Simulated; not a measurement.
**Nudged elastic band, with input and output: C₂₄S (part 3 of 4)**

C₂₄S (slab, 25 atoms in the cell); DFT PBE+D3(BJ), scalar-relativistic, plane waves, PAW, no spin polarisation; cutoff 420 eV, 6×6×1 k-mesh, Gaussian smearing of 0.05 eV. The structure derives from an entry of the Crystallography Open Database. The input holds or restrains some coordinates. It belongs to a series of runs on one base structure; here: climbing-image band for a hop of S.

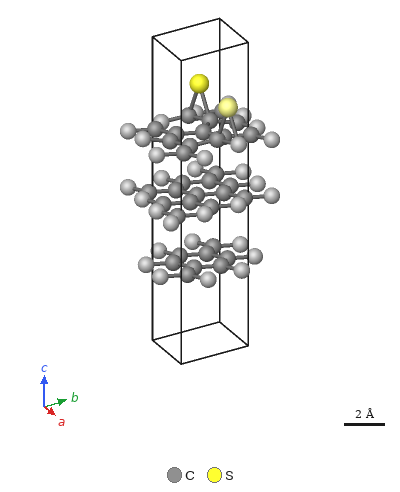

Figure 1. The starting structure (ball-and-stick view of the cell of the calculation, with the vacuum cut short, seen slightly off an axis; neighbours outside the cell are drawn fainter). An atom can appear more than once, as a periodic image.

The program's output, continued
```
NEB image 4
efield: sawtooth ramp at fractional position 0.9809 (set: `efield.ramp_position`, or a place that a band, a saddle search or an elastic batch's reference lends), width 0.0400; the density the first Hamiltonian is built on has a dipole p = -0.104 e·Å; the dipole correction subtracts the counter field D = -3.49e-2 V/Å, which shifts the + side's vacuum level by +0.90 eV against the − side's; the planar-averaged density in the ramp window peaks in size at 1.2e-7 e/Å³
preconditioner: auto → LDOS  [insulator: Δε(μ)=0.140 eV  Ē_g=14.556 eV  σ=0.050 eV  W_gap=0.95  n_scr=82 (ndim 8)  ℏωp=16.1 eV  f_vac=0.554  D(μ)=0.38/eV (n_scr^D=2)  ε∞_Penn≈2.2  β→1.0]
SCF 122 converged in 7 iterations: F = -6925.276052 eV  dr2 = 3.74e-8
NEB image 5
iter 1 solved again at ethr=9.63e-7 eV; its pass at ethr=3.10e-3 eV (dr2=9.82e-4 eV) is discarded
SCF iter   1: F=—  HF=-6925.044605 eV  |F-HF|=—  |Δ(HF+E_count)|=         —  Δρ=6.80e-4  dr2=9.76e-4  ethr=9.63e-7  p=-0.201 e·Å  D=-6.72e-2 V/Å  ΔV_dip=1.73 eV  dr2_dipole=9.75e-8  V_vac-E_F(+/−)=5.99/4.26 eV  ⟨swp⟩=2.0  Hψ=5435  notcnv=0
efield: sawtooth ramp at fractional position 0.9809 (set: `efield.ramp_position`, or a place that a band, a saddle search or an elastic batch's reference lends), width 0.0400; the density the first Hamiltonian is built on has a dipole p = -0.201 e·Å; the dipole correction subtracts the counter field D = -6.72e-2 V/Å, which shifts the + side's vacuum level by +1.73 eV against the − side's; the planar-averaged density in the ramp window peaks in size at 1.3e-7 e/Å³
preconditioner: auto → LDOS  [insulator: Δε(μ)=0.081 eV  Ē_g=14.585 eV  σ=0.050 eV  W_gap=0.74  n_scr=82 (ndim 8)  ℏωp=16.1 eV  f_vac=0.552  D(μ)=1.73/eV (n_scr^D=6)  ε∞_Penn≈2.2  β→1.0]
SCF iter   2: F=—  HF=-6925.044419 eV  |F-HF|=—  |Δ(HF+E_count)|=   1.85e-4  Δρ=1.46e-4  dr2=2.21e-4  ethr=9.57e-7  p=-0.201 e·Å  D=-6.73e-2 V/Å  ΔV_dip=1.73 eV  dr2_dipole=2.31e-7  V_vac-E_F(+/−)=5.99/4.26 eV  ⟨swp⟩=2.0  Hψ=2667  notcnv=0
SCF iter   3: F=—  HF=-6925.044379 eV  |F-HF|=—  |Δ(HF+E_count)|=   4.09e-5  Δρ=6.21e-5  dr2=1.03e-4  ethr=2.17e-7  p=-0.201 e·Å  D=-6.72e-2 V/Å  ΔV_dip=1.73 eV  dr2_dipole=7.31e-8  V_vac-E_F(+/−)=5.99/4.26 eV  ⟨swp⟩=2.0  Hψ=2910  notcnv=0
SCF iter   4: F=—  HF=-6925.044360 eV  |F-HF|=—  |Δ(HF+E_count)|=   1.81e-5  Δρ=1.60e-5  dr2=3.77e-6  ethr=1.01e-7  p=-0.201 e·Å  D=-6.73e-2 V/Å  ΔV_dip=1.73 eV  dr2_dipole=9.19e-11  V_vac-E_F(+/−)=5.99/4.26 eV  ⟨swp⟩=2.4  Hψ=1937  notcnv=0
SCF iter   5: F=—  HF=-6925.044146 eV  |F-HF|=—  |Δ(HF+E_count)|=   2.14e-4  Δρ=5.07e-6  dr2=3.22e-7  ethr=3.70e-9  p=-0.201 e·Å  D=-6.73e-2 V/Å  ΔV_dip=1.73 eV  dr2_dipole=4.35e-11  V_vac-E_F(+/−)=5.99/4.26 eV  ⟨swp⟩=2.0  Hψ=2272  notcnv=0
SCF iter   6: F=-6925.044146 eV  HF=-6925.044146 eV  |F-HF|=2.19e-8  |Δ(HF+E_count)|=   7.43e-9  Δρ=1.12e-6  dr2=3.95e-9  ethr=9.80e-11  p=-0.201 e·Å  D=-6.73e-2 V/Å  ΔV_dip=1.73 eV  dr2_dipole=8.20e-11  V_vac-E_F(+/−)=5.99/4.26 eV  ⟨swp⟩=5.0  Hψ=5271  notcnv=0
SCF 123 converged in 6 iterations: F = -6925.044146 eV  dr2 = 3.95e-9
NEB image 1
NSCF: frozen V_eff on 20 k-points
NEB image 2
NSCF: frozen V_eff on 20 k-points
NEB image 3
NSCF: frozen V_eff on 20 k-points
NEB image 4
NSCF: frozen V_eff on 20 k-points
NEB image 5
NSCF: frozen V_eff on 20 k-points
the band table was solved once a step of the walk had ended and its energy, with any forces and stress, was formed, with the checks that follow a solve (9961 applications of the Hamiltonian). They found nothing against the state; the energy, forces and stress were not computed again (output.eigenvalues in the input reference)
NEB iter  25: max|band force component| = 3.722e-2 eV/Å  barrier→ = 0.2405 eV  barrier← = 0.2406 eV  CI = image 5  Δτ_max = 0.0000 Å  (33 SCF iters)
SCF converged after 6 iterations
Free energy (F): -6925.044146 eV
Harris-Foulkes:  -6925.044146 eV  (|F-HF|=2.19e-8)
Internal energy: -6925.041982 eV  (E = F + TS)
E sigma→0 (E₀):  -6925.043064 eV
Entropy (-TS):   -0.002164 eV (-0.087 meV/atom)
Fermi energy:    -0.076561 eV
Dipole field:    D = -0.067271 V/Å  (p = -0.201103 e·Å, saw-weighted, corrected)
Work function:   Φ+ = 5.9921 eV   Φ− = 4.2634 eV
Levels:          The Fermi level and band energies are counted from a zero that moves with the ramp; work functions are not
--- Per-component energies (eV) ---
  E_band       = -915.742764
  E_kinetic    = 2287.960881
  E_local      = -71974.785886  (includes V_loc(G=0)·N_el)
  E_nonlocal   = 684.328062
  E_hartree    = 34885.845371
  E_xc         = -1248.033515
  E_vxc        = -1512.301432  (∫ρ·V_xc dr)
  E_paw        = -2984.320644  (= ΣΔE_a)
  E_vpaw       = -168.014449  (= ΣTr[D̂ρ^β])
  E_aug_tail   = 0.000182  (compensation charges beyond the density's cutoff)
  E_efield     = 0.006764  (sawtooth field / dipole correction)
  E_vefield    = -4.623592  (∫n·V_field dr)
  E_ewald      = 31427.323153
  E_disp       = -3.366349  (pairwise vdW)
  E_smearing   = -0.002164  (= −TS)
  E_closure    = 0.000000  (closes the sum)
  Σ components = -6925.044146   (vs F -6925.044146, Δ=0.00e0)
--- Forces (eV/Å), atoms counted from 1 ---
  atom   1  C     -0.00381217    -0.00375457     0.01790370
  atom   2  C     -0.00450795    -0.00409881     0.01610309
  atom   3  C     -0.00405357    -0.00350235     0.01610795
  atom   4  C     -0.00380288    -0.00397075     0.01620993
  atom   5  C      0.00393192     0.00279429    -0.01664701
  atom   6  C      0.00298701     0.00427134    -0.01662694
  atom   7  C      0.00395690     0.00380290    -0.01600541
  atom   8  C      0.00442475     0.00400302    -0.01672686
  atom   9  C      0.00017448     0.00008068    -0.00010830
  atom  10  C      0.00008737     0.00002494    -0.00010130
  atom  11  C      0.00020095     0.00006056     0.00001088
  atom  12  C      0.00020598     0.00012858    -0.00001029
  atom  13  C     -0.00016992    -0.00000401    -0.00019754
  atom  14  C     -0.00010104    -0.00002276    -0.00019220
  atom  15  C     -0.00009069    -0.00000080    -0.00002821
  atom  16  C     -0.00026508    -0.00006861    -0.00007850
  atom  17  C     -0.00156325     0.00699687    -0.00186809
  atom  18  C      0.00640830    -0.00237061     0.00075992
  atom  19  C      0.00111940    -0.00271381     0.00284567
  atom  20  C     -0.00871778     0.00124846     0.00062396
  atom  21  C      0.00107438    -0.00041337     0.00554104
  atom  22  C      0.00108969    -0.00211887    -0.00243155
  atom  23  C     -0.00159300    -0.00203767    -0.00431627
  atom  24  C      0.00578074     0.00042826     0.00063442
  atom  25  S     -0.00275029     0.00127090    -0.00126163
  max |Σ_I F_I| component: 1.40e-4 eV/Å
--- Band table (eV; the first three rows and the last of 20) ---
  k-point 0: bands = ["-19.8010", "-19.6586", "-19.5188", "-15.0499", "-14.4393", "-14.4372", "-14.3891", "-14.3829", "-14.3699", "-14.3400", "-14.3251", "-14.3185", "-13.5855", "-13.3561", "-13.3484", "-13.3394", "-13.3287", "-13.3257", "-13.3007", "-13.2862", "-13.2832", "-11.2154", "-8.2545", "-7.4771", "-6.8278", "-6.6053", "-6.5947", "-6.5870", "-6.5157", "-6.5150", "-6.5144", "-6.4870", "-6.4865", "-6.4852", "-3.9744", "-3.5738", "-3.5560", "-3.1197", "-3.1181", "-3.1055", "-3.1007", "-2.7130", "-2.6786", "-2.5997", "-2.4190", "-2.3770", "-2.3055", "-2.2069", "-2.1898", "-0.6358", "-0.5916", "0.0497", "1.3981", "1.4463", "1.5700", "1.6991", "1.8059", "1.8417", "2.3578", "2.3669", "3.4651", "3.6331", "4.8270", "5.1293", "5.8753", "6.2678", "6.8200", "7.1832", "7.1885", "7.2269", "7.3064", "7.3149", "7.3426", "7.4129", "7.4343", "7.4391"]
  k-point 1: bands = ["-19.6380", "-19.4945", "-19.3558", "-15.8907", "-15.6708", "-15.5622", "-15.0760", "-14.8402", "-14.7979", "-14.7786", "-14.7026", "-14.6931", "-13.0493", "-12.7190", "-12.6945", "-12.6721", "-12.6162", "-12.6040", "-12.0301", "-11.8506", "-11.7717", "-11.0464", "-8.0621", "-7.3121", "-7.0808", "-7.0729", "-7.0024", "-7.0016", "-6.9672", "-6.9660", "-6.6670", "-6.4410", "-6.3515", "-6.3239", "-4.4483", "-3.8506", "-3.8282", "-3.7734", "-3.7532", "-3.6265", "-3.4595", "-3.4409", "-3.0893", "-2.8899", "-2.8417", "-2.6983", "-2.5410", "-2.3178", "-2.2226", "-0.6966", "-0.4522", "0.3796", "1.6547", "1.7428", "2.0250", "2.0957", "2.4233", "2.4842", "2.7447", "3.0255", "3.6941", "3.8647", "5.0534", "5.4033", "6.0688", "6.5293", "7.1096", "7.3209", "7.4751", "7.5818", "7.7682", "7.9061", "7.9576", "8.0227", "8.0911", "8.1494"]
  k-point 2: bands = ["-19.1535", "-19.0039", "-18.8686", "-17.2176", "-17.0684", "-16.9485", "-15.4940", "-15.2582", "-15.2183", "-15.1932", "-15.1136", "-15.1028", "-12.2401", "-11.5548", "-11.5225", "-11.5077", "-11.4507", "-11.4409", "-10.9616", "-9.7540", "-9.7130", "-9.6645", "-8.2217", "-8.1997", "-8.1512", "-8.1497", "-8.1057", "-8.1043", "-7.4837", "-6.7913", "-6.1814", "-5.9907", "-5.8765", "-5.8498", "-5.7543", "-5.4203", "-5.3873", "-5.1911", "-4.7504", "-4.5013", "-4.2562", "-4.2339", "-4.2146", "-3.5359", "-3.1967", "-3.0116", "-2.8031", "-2.3927", "-2.3186", "-0.6718", "-0.2142", "0.5170", "2.2180", "2.2468", "2.5435", "2.6239", "2.8047", "3.6104", "4.3809", "4.5592", "4.8542", "5.1493", "5.7089", "6.0935", "6.6026", "7.0016", "7.1492", "7.4346", "7.5758", "7.7014", "7.9239", "8.1353", "8.2052", "8.2498", "8.3488", "8.3863"]
  k-point 19: bands = ["-18.4746", "-18.2376", "-18.1980", "-18.1526", "-18.0666", "-18.0455", "-15.6425", "-15.4051", "-15.3669", "-15.3393", "-15.2605", "-15.2487", "-11.9018", "-10.6715", "-10.6358", "-10.6316", "-10.5868", "-10.5827", "-10.3842", "-9.1142", "-9.0854", "-9.0552", "-9.0550", "-9.0180", "-9.0175", "-7.7025", "-7.5701", "-7.5287", "-7.5246", "-7.4800", "-7.4764", "-6.5624", "-6.5070", "-5.9754", "-5.8898", "-5.3702", "-5.3666", "-5.3079", "-5.2099", "-5.1404", "-5.1400", "-5.1141", "-5.1133", "-3.6887", "-3.3202", "-3.1064", "-2.8993", "-2.4429", "-2.3703", "-0.6961", "-0.1275", "0.6002", "2.5025", "2.5372", "2.8006", "2.9199", "3.0052", "3.8226", "5.4772", "5.4787", "6.5221", "6.6497", "6.7613", "6.7731", "6.9587", "6.9814", "7.0670", "7.2423", "7.2961", "7.3641", "7.5720", "7.6250", "7.7325", "7.9000", "7.9265", "7.9772"]
this run last wrote the band of iteration 25 to [file]; this run last wrote the band within `neb.f_tol` of iteration 17 to [file]
--- NEB band (7 images, 25 band iterations, 1023 SCF iterations) ---
  forward barrier  = 0.240541 eV
  backward barrier = 0.240577 eV
  lagrangian_above_aufbau_ev (what the smearing adds, to first order; not taken off the barriers): saddle image -0.000623 eV, end points -0.000413 and -0.000399 eV
  climbing image's point = of an order that was not read
  energies are F+E_penalty+E_count in eV, relative to image 0
  image     s (Å)  Δ vs image 0  max|band force component| (eV/Å)
      0    0.0000      0.000000                                 —
      1    1.6184      0.027108                          3.722e-2
      2    3.2323      0.005869                          2.748e-2
      3    4.8459      0.015963                          1.110e-2
      4    6.4584      0.008635                          1.840e-2
  *   5    8.0698      0.240541                          1.010e-2
      6   10.9846     -0.000036                                 —
  climbing-image geometry (image 5):
  cell:  # Å, volume = 540.9452 Å³
    - [4.9300990166, 0.0, 0.0]
    - [-2.4650495083, 4.2695909915, 0.0]
    - [0.0, 0.0, 25.6987123416]
  atoms:
    - { symbol: C, position: [0.8333333333000001, 0.6666666667, 0.33075587160000003] }
    - { symbol: C, position: [0.8333333333, 0.1666666667, 0.33075587160000003] }
    - { symbol: C, position: [0.3333333333, 0.6666666667, 0.33075587160000003] }
    - { symbol: C, position: [0.3333333333, 0.1666666667, 0.33075587160000003] }
    - { symbol: C, position: [0.6666666667, 0.3333333333, 0.3308185209000001] }
    - { symbol: C, position: [0.6666666667, 0.8333333333, 0.3308185209000001] }
    - { symbol: C, position: [0.1666666667, 0.3333333333, 0.3308185209000001] }
    - { symbol: C, position: [0.16666666669999994, 0.8333333333, 0.3308185209000001] }
    - { symbol: C, position: [0.12602140194870387, 0.8238325133168627, 0.46196333192997513] }
    - { symbol: C, position: [0.12598202439609035, 0.3238144916584782, 0.46191372453990465] }
    - { symbol: C, position: [0.6259640833681367, 0.8238341344222028, 0.46197157151316914] }
    - { symbol: C, position: [0.6259655010018281, 0.3237766514267844, 0.4619650829380436] }
    - { symbol: C, position: [-0.04063580700142097, 0.4904647177992309, 0.4619575306360323] }
    - { symbol: C, position: [-0.04063519552350689, -0.009469571041421668, 0.461961670482671] }
    - { symbol: C, position: [0.45929753258954387, 0.4904635943290279, 0.46196389322575265] }
    - { symbol: C, position: [0.459340653217567, -0.009513567246145327, 0.46194947759815475] }
    - { symbol: C, position: [0.7911845125837165, 0.154790218942439, 0.5917502724521776] }
    - { symbol: C, position: [0.7916703445781827, 0.6545607283182117, 0.6007633992714865] }
    - { symbol: C, position: [0.2915701234482726, 0.15470341537446425, 0.5916607875123305] }
    - { symbol: C, position: [0.29144632330413833, 0.6550146255672017, 0.5917468045981145] }
    - { symbol: C, position: [0.6223959488716309, 0.8238162059544113, 0.593661763826868] }
    - { symbol: C, position: [0.6222546126799523, 0.3162717520291974, 0.5932507613855562] }
    - { symbol: C, position: [1.1299945459605323, 0.8239842823497994, 0.5932737765218403] }
    - { symbol: C, position: [1.1246792210010135, 0.3215079197329059, 0.5914887693229173] }
    - { symbol: S, position: [0.7874779333752588, 0.6594499393026951, 0.675509222288352] }
```

The last band as extended XYZ (Å, eV, eV/Å)
```
25
Lattice="4.9301 0.0000 0.0000 -2.4650 4.2696 0.0000 0.0000 0.0000 25.6987" Properties=species:S:1:pos:R:3:forces:R:3 image=0 energy=-6925.28469
C     2.4651    2.8464    8.5000   -0.0050  -0.0011   0.0147
C     3.6976    0.7116    8.5000   -0.0050  -0.0013   0.0146
C     0.0000    2.8464    8.5000   -0.0041  -0.0006   0.0164
C     1.2325    0.7116    8.5000   -0.0053  -0.0014   0.0149
C     2.4651    1.4232    8.5016    0.0036   0.0001  -0.0171
C     1.2325    3.5580    8.5016    0.0033   0.0001  -0.0178
C     0.0000    1.4232    8.5016    0.0033  -0.0011  -0.0167
C    -1.2325    3.5580    8.5016    0.0024   0.0006  -0.0168
C    -1.4080    3.4210   11.8662    0.0016   0.0009   0.0003
C    -0.1753    1.2858   11.8662    0.0016   0.0015   0.0005
C     1.0575    3.4210   11.8652    0.0003   0.0001  -0.0005
C     2.2898    1.2861   11.8643    0.0005   0.0008   0.0006
C    -1.4080    1.9976   11.8679    0.0007   0.0004   0.0001
C    -0.1751   -0.1370   11.8649   -0.0001  -0.0008   0.0007
C     1.0576    1.9978   11.8663   -0.0008   0.0003  -0.0002
C     2.2900   -0.1368   11.8662   -0.0004  -0.0014  -0.0001
C     2.6904    0.1077   15.2187   -0.0032   0.0060  -0.0038
C     1.4741    2.2144   15.2188    0.0114  -0.0049  -0.0046
C     0.2166    0.0840   15.2126    0.0000  -0.0101  -0.0013
C    -1.0343    2.2079   15.4450   -0.0096   0.0040   0.0003
C     0.2364    2.9416   15.4455    0.0092   0.0154   0.0020
C     1.4506    0.7964   15.2132   -0.0073  -0.0099   0.0015
C     2.6586    2.9352   15.2177    0.0036   0.0030   0.0051
C     3.9069    0.7731   15.2173   -0.0021   0.0000   0.0088
S    -0.3927    2.5788   17.2330    0.0014  -0.0009  -0.0012
25
Lattice="4.9301 0.0000 0.0000 -2.4650 4.2696 0.0000 0.0000 0.0000 25.6987" Properties=species:S:1:pos:R:3:forces:R:3 image=2 energy=-6925.27882
C     2.4651    2.8464    8.5000    0.0022   0.0016   0.0145
C     3.6976    0.7116    8.5000    0.0020   0.0012   0.0144
C     0.0000    2.8464    8.5000    0.0021   0.0018   0.0152
C     1.2325    0.7116    8.5000    0.0020   0.0012   0.0135
C     2.4651    1.4232    8.5016   -0.0023  -0.0012  -0.0147
C     1.2325    3.5580    8.5016   -0.0019  -0.0005  -0.0149
C     0.0000    1.4232    8.5016   -0.0017  -0.0016  -0.0145
C    -1.2325    3.5580    8.5016   -0.0023  -0.0006  -0.0153
C    -1.2588    3.4436   11.8662    0.0061  -0.0008   0.0008
C    -0.0263    1.3085   11.8680    0.0060  -0.0004   0.0004
C     1.2065    3.4437   11.8695    0.0054  -0.0009   0.0000
C     2.4390    1.3087   11.8671    0.0055  -0.0008   0.0000
C    -1.2588    2.0202   11.8674    0.0004   0.0017   0.0008
C    -0.0260   -0.1145   11.8676   -0.0002   0.0016   0.0004
C     1.2066    2.0200   11.8716   -0.0004   0.0009   0.0003
C     2.4388   -0.1145   11.8685   -0.0005   0.0016   0.0007
C     2.4714    0.1047   15.2428   -0.0087  -0.0041   0.0008
C     1.2649    2.2048   15.4693   -0.0034   0.0019  -0.0053
C     0.0162    0.0796   15.2363   -0.0279   0.0095  -0.0010
C    -1.2438    2.2097   15.2425    0.0060   0.0092   0.0080
C    -0.0065    2.9385   15.4706    0.0098   0.0000  -0.0193
C     1.2544    0.7702   15.2419    0.0072  -0.0023   0.0010
C     2.5021    2.9314   15.2417   -0.0018  -0.0118   0.0034
C     3.7111    0.7923   15.2366   -0.0019  -0.0016  -0.0008
S     0.6171    2.5793   17.2570   -0.0016  -0.0053   0.0122
25
Lattice="4.9301 0.0000 0.0000 -2.4650 4.2696 0.0000 0.0000 0.0000 25.6987" Properties=species:S:1:pos:R:3:forces:R:3 image=4 energy=-6925.27605
C     2.4651    2.8464    8.5000   -0.0059  -0.0019   0.0242
C     3.6976    0.7116    8.5000   -0.0067  -0.0017   0.0236
C     0.0000    2.8464    8.5000   -0.0063  -0.0012   0.0233
C     1.2325    0.7116    8.5000   -0.0062  -0.0017   0.0236
C     2.4651    1.4232    8.5016    0.0009  -0.0032  -0.0228
C     1.2325    3.5580    8.5016   -0.0001  -0.0027  -0.0222
C     0.0000    1.4232    8.5016    0.0007  -0.0030  -0.0220
C    -1.2325    3.5580    8.5016    0.0008  -0.0030  -0.0227
C    -1.7814    3.6150   11.8943    0.0012   0.0027   0.0008
C    -0.5491    1.4801   11.8941    0.0013   0.0015   0.0001
C     0.6832    3.6151   11.8972    0.0029   0.0015  -0.0003
C     1.9162    1.4799   11.8952    0.0012   0.0039   0.0021
C    -1.7813    2.1916   11.8943   -0.0002  -0.0014   0.0001
C    -0.5489    0.0572   11.8955    0.0012  -0.0016  -0.0012
C     0.6834    2.1916   11.8967    0.0002  -0.0010   0.0000
C     1.9160    0.0569   11.8942   -0.0012  -0.0021  -0.0007
C     3.2949    0.4937   15.2707    0.0091  -0.0110   0.0002
C     2.0897    2.5944   15.4994    0.0017   0.0008  -0.0063
C     0.8385    0.4703   15.2660    0.0046   0.0009  -0.0033
C    -0.4184    2.6008   15.2708    0.0121   0.0090   0.0009
C     0.8187    3.3282   15.4985   -0.0007   0.0016  -0.0053
C     2.0785    1.1588   15.2720   -0.0049  -0.0005  -0.0001
C     3.3276    3.3218   15.2723   -0.0034   0.0075  -0.0006
C     4.5349    1.1825   15.2653   -0.0158   0.0097  -0.0012
S     1.4602    2.9577   17.2859    0.0136  -0.0032   0.0093
```

Time and hardware: the PBE+D3(BJ) path search behind this (25 atoms in its input) took 26 min on 4 threads of Intel Xeon 6975P-C (Granite Rapids), with a peak memory of 4 GiB. The command was `dft run input.yaml --threads 4 --pin off --max-ram 10240MiB --backend cpu --events-out ev --progress --plain --runs-dir out`. The host was shared, and the program was a development build.
